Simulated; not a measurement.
**TiCo$_{3}$: single-point calculation (part 2 of 2)**

TiCo$_{3}$ (P6₃/mmc, 8 atoms in the cell); DFT r2SCAN, scalar-relativistic, plane waves, PAW, spin-polarised; cutoff 500 eV, 6×6×4 k-mesh, Gaussian smearing of 0.1 eV, collinear spins. The structure derives from a Materials Project entry. It belongs to a series of runs on one base structure; here: structure listed in a database for this formula (P6_3/mmc, No. 194).

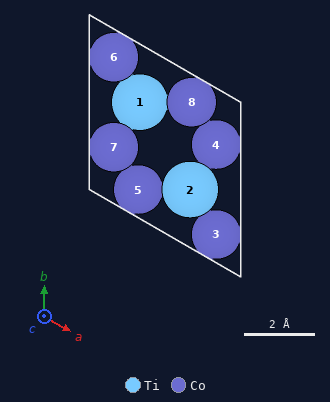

Figure 1. The structure (spheres-only view of the cell of the calculation, along the c axis; atoms are numbered from 1 in the order of the input). An atom can appear more than once, as a periodic image.

### Output, continued
```
  k-point 0 ↑: bands = ["-81.6223", "-81.5962", "-81.5917", "-81.5917", "-81.5790", "-81.5790", "-43.6316", "-43.5629", "-43.5629", "-43.5314", "-43.4950", "-43.4770", "-43.4770", "-43.4542", "-43.3906", "-43.3906", "-43.3848", "-43.3848", "-43.2890", "-43.2890", "-43.2840", "-43.2692", "-43.2692", "-43.2299", "-40.5652", "-40.5567", "-15.8286", "-15.8286", "-15.7912", "-15.7912", "-15.7716", "-15.7304", "9.4670", "13.0229", "13.4030", "13.4030", "13.4080", "13.4223", "13.4223", "13.5147", "13.6267", "13.6267", "13.9311", "15.0338", "15.0997", "15.0997", "15.2353", "15.3216", "15.4901", "15.4901", "15.7826", "15.7826", "15.9399", "15.9399", "16.0175", "16.0175", "16.1561", "16.1561", "16.1937", "16.1937", "16.9049", "17.0257", "17.1515", "17.2621", "17.4977", "17.9141", "19.0554", "19.0554", "19.5075", "19.5075", "20.1974", "20.1974", "20.3394", "20.3394", "21.8256", "21.8256", "22.4371", "23.3170", "23.3170", "23.5389", "25.9427", "27.8096", "27.8096", "28.4304", "28.4304", "29.5979", "30.3329"]
  k-point 1 ↑: bands = ["-81.6185", "-81.6000", "-81.5898", "-81.5898", "-81.5808", "-81.5808", "-43.6119", "-43.5583", "-43.5583", "-43.5352", "-43.5009", "-43.5009", "-43.4946", "-43.4719", "-43.3797", "-43.3797", "-43.3778", "-43.3778", "-43.2859", "-43.2859", "-43.2761", "-43.2708", "-43.2708", "-43.2378", "-40.5631", "-40.5571", "-15.8224", "-15.8224", "-15.7959", "-15.7959", "-15.7696", "-15.7406", "10.0671", "12.7508", "12.9559", "12.9559", "13.2771", "13.4789", "13.4789", "13.5741", "14.3096", "14.3096", "14.3292", "14.3292", "14.3319", "14.4184", "15.2694", "15.5003", "15.6775", "15.6775", "15.7833", "15.7833", "15.9132", "15.9132", "16.0153", "16.0153", "16.1517", "16.3432", "16.3432", "16.5814", "16.9476", "16.9476", "17.1703", "17.2467", "18.1195", "18.2500", "19.0533", "19.0533", "19.5672", "19.5672", "19.9157", "19.9157", "20.3201", "20.3201", "21.3207", "21.3207", "21.7175", "22.9030", "22.9030", "22.9157", "27.1729", "27.1729", "27.5441", "27.7076", "27.7076", "28.3944", "28.8327"]
  k-point 2 ↑: bands = ["-81.6092", "-81.6092", "-81.5853", "-81.5853", "-81.5853", "-81.5853", "-43.5658", "-43.5658", "-43.5376", "-43.5376", "-43.5376", "-43.5376", "-43.4917", "-43.4917", "-43.3714", "-43.3714", "-43.3714", "-43.3714", "-43.2776", "-43.2776", "-43.2776", "-43.2776", "-43.2570", "-43.2570", "-40.5593", "-40.5593", "-15.8083", "-15.8083", "-15.8083", "-15.8083", "-15.7592", "-15.7592", "11.5869", "11.5869", "13.0898", "13.0898", "13.0898", "13.0898", "13.3423", "13.3423", "14.2767", "14.2767", "14.2767", "14.2767", "14.2868", "14.2868", "15.3696", "15.3696", "15.7206", "15.7206", "15.7206", "15.7206", "15.8838", "15.8838", "16.3018", "16.3018", "16.3018", "16.3018", "16.8111", "16.8111", "16.8111", "16.8111", "17.2092", "17.2092", "19.2617", "19.2617", "19.2617", "19.2617", "19.2852", "19.2852", "19.8768", "19.8768", "19.8768", "19.8768", "20.9961", "20.9961", "21.8056", "21.8056", "21.8056", "21.8056", "27.0195", "27.0195", "27.0195", "27.0195", "27.6656", "27.6656", "32.9110"]
  k-point 20 ↓: bands = ["-79.3634", "-79.3634", "-79.3537", "-79.3537", "-79.3453", "-79.3453", "-41.4813", "-41.4813", "-41.2857", "-41.2857", "-41.2736", "-41.2736", "-41.2037", "-41.2037", "-41.1710", "-41.1710", "-41.1675", "-41.1675", "-41.1631", "-41.1631", "-41.1455", "-41.1455", "-41.1373", "-41.1373", "-41.1039", "-41.1039", "-16.6161", "-16.6161", "-16.6055", "-16.6055", "-16.5336", "-16.5336", "12.9858", "12.9858", "13.4630", "13.4630", "13.7038", "13.7038", "15.5256", "15.5256", "15.6292", "15.6292", "15.8118", "15.8118", "16.0089", "16.0089", "16.0682", "16.0682", "16.3226", "16.3226", "16.3998", "16.3998", "16.6270", "16.6270", "16.7953", "16.7953", "18.0879", "18.0879", "18.0958", "18.0958", "18.1326", "18.1326", "18.2598", "18.2598", "19.0760", "19.0760", "19.5320", "19.5320", "19.7393", "19.7393", "20.2558", "20.2558", "20.4129", "20.4129", "20.8564", "20.8564", "21.0323", "21.0323", "25.3658", "25.3658", "27.0580", "27.0580", "28.9297", "28.9297", "32.9467", "32.9467", "33.1705"]
--- Löwdin populations: 8 sites ---
  site symbol       q [e]    m [muB]
     0     Ti     11.8569    -0.9195
     1     Ti     11.8569    -0.9195
     2     Co     16.7799     1.4118
     3     Co     16.7799     1.4118
     4     Co     16.7799     1.4118
     5     Co     16.7799     1.4118
     6     Co     16.7799     1.4118
     7     Co     16.7799     1.4118
  spilling = 0.012754 (of n_electrons = 126.000000)
```

### File populations.tsv
```
# site	symbol	l	j	q_up	q_dn
# orbitals = lowdin
# n_electrons = 126.000000
# spilling = 0.012754
0	Ti	0_3S	-	0.964827	0.964281
0	Ti	0_4S	-	0.440576	0.506359
0	Ti	1_3P	-	2.996330	2.996734
0	Ti	2_3D	-	1.066975	1.920803
1	Ti	0_3S	-	0.964827	0.964281
1	Ti	0_4S	-	0.440576	0.506359
1	Ti	1_3P	-	2.996330	2.996734
1	Ti	2_3D	-	1.066975	1.920803
2	Co	0_3S	-	0.991014	0.991627
2	Co	0_4S	-	0.459400	0.479905
2	Co	1_3P	-	2.997426	2.998104
2	Co	2_3D	-	4.648013	3.214372
3	Co	0_3S	-	0.991014	0.991627
3	Co	0_4S	-	0.459400	0.479905
3	Co	1_3P	-	2.997426	2.998104
3	Co	2_3D	-	4.648013	3.214372
4	Co	0_3S	-	0.991014	0.991627
4	Co	0_4S	-	0.459400	0.479905
4	Co	1_3P	-	2.997426	2.998104
4	Co	2_3D	-	4.648013	3.214372
5	Co	0_3S	-	0.991014	0.991627
5	Co	0_4S	-	0.459400	0.479905
5	Co	1_3P	-	2.997426	2.998104
5	Co	2_3D	-	4.648013	3.214372
6	Co	0_3S	-	0.991014	0.991627
6	Co	0_4S	-	0.459400	0.479905
6	Co	1_3P	-	2.997426	2.998104
6	Co	2_3D	-	4.648013	3.214372
7	Co	0_3S	-	0.991014	0.991627
7	Co	0_4S	-	0.459400	0.479905
7	Co	1_3P	-	2.997426	2.998104
7	Co	2_3D	-	4.648013	3.214372
```

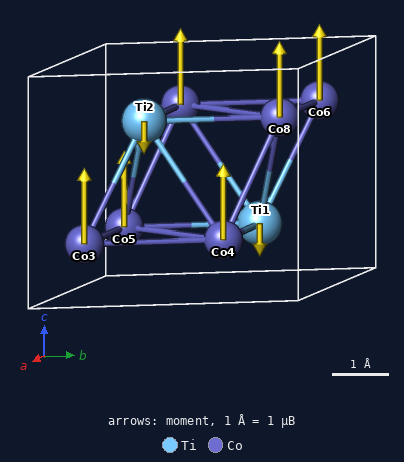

Figure 2. Magnetic moments of the sites as yellow arrows (ball-and-stick view of the cell of the calculation, seen slightly off an axis; atoms are numbered from 1 in the order of the input); small moments hardly show. The run is collinear, so the axis drawn is arbitrary. Site moments: all 6 Co atoms (1.41 μB); Ti1, Ti2 (−0.62 μB). They are counted near the atoms and needn't add up to the moment of the cell.

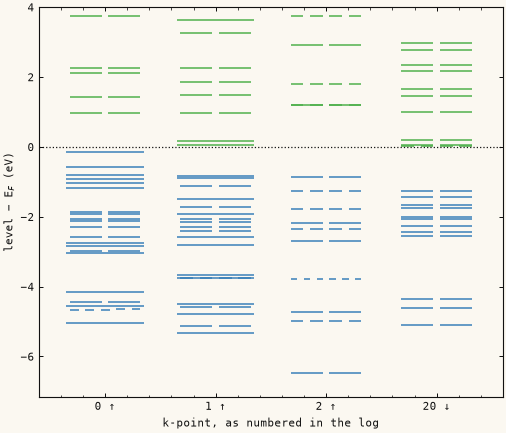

Figure 3. Kohn–Sham levels near the Fermi level (dotted) at the few k-points that the log prints; levels within 0.02 eV of each other stand side by side. The system is metallic on the full mesh.

This output came from the following input.

### Input
```yaml
crystal:
  lattice:
    - [5.0389678942, 0.0, 0.0]
    - [-2.5194839471, 4.3638742052, 0.0]
    - [0.0, 0.0, 4.23854778]
  atoms:
    - { symbol: Ti, position: [0.33333333, 0.66666667, 0.25] }
    - { symbol: Ti, position: [0.66666667, 0.33333333, 0.75] }
    - { symbol: Co, position: [0.83837288, 0.16162711, 0.25], spin: 3.0 }
    - { symbol: Co, position: [0.83837288, 0.67674577, 0.25], spin: 3.0 }
    - { symbol: Co, position: [0.32325423, 0.16162711, 0.25], spin: 3.0 }
    - { symbol: Co, position: [0.16162711, 0.83837288, 0.75], spin: 3.0 }
    - { symbol: Co, position: [0.16162711, 0.32325423, 0.75], spin: 3.0 }
    - { symbol: Co, position: [0.67674577, 0.83837288, 0.75], spin: 3.0 }
basis:
  ecutwfc: 500
kpoints:
  mp_grid: { grid: [6, 6, 4] }
hamiltonian:
  xc: r2scan
scf:
  occupations: { method: gaussian, width: 0.1 }
  lower_state_search: "off"
output:
  forces: true
  stress: true
  eigenvalues: true
  populations: true
magnetization:
  spin_polarized: true
```

Launched with:
```bash
dft run input.yaml --threads 1 --pin off --max-ram 3072MiB --backend cpu --events-out ev --progress --plain --runs-dir out
```

### Summary

```json
{"quantity": "outcome", "value": "converged"}
{"quantity": "space group (tolerance 0.01 Å)", "value": "P6₃/mmc (194)"}
{"quantity": "electrons treated", "value": "126"}
{"quantity": "free energy", "value": "−35799.0045 eV"}
{"quantity": "Fermi energy", "value": "18.074 eV"}
{"quantity": "gap on the k-point mesh", "value": "none (metallic)"}
{"quantity": "net moment of the cell", "value": "6.15 μB"}
{"quantity": "integrated absolute moment", "value": "10.90 μB"}
{"quantity": "pressure", "value": "−0.71 GPa"}
{"quantity": "largest force (length of the vector)", "value": "0.014 eV/Å"}
{"quantity": "hardware", "value": "1 thread of Arm Neoverse V1, 24 GiB of memory available, shared host"}
{"quantity": "wall time", "value": "97 s"}
{"quantity": "peak memory", "value": "0.79 GiB"}
```

### Remarks

The electronic state found may not be the lowest one. Warnings of the run: no lower state was ruled out.
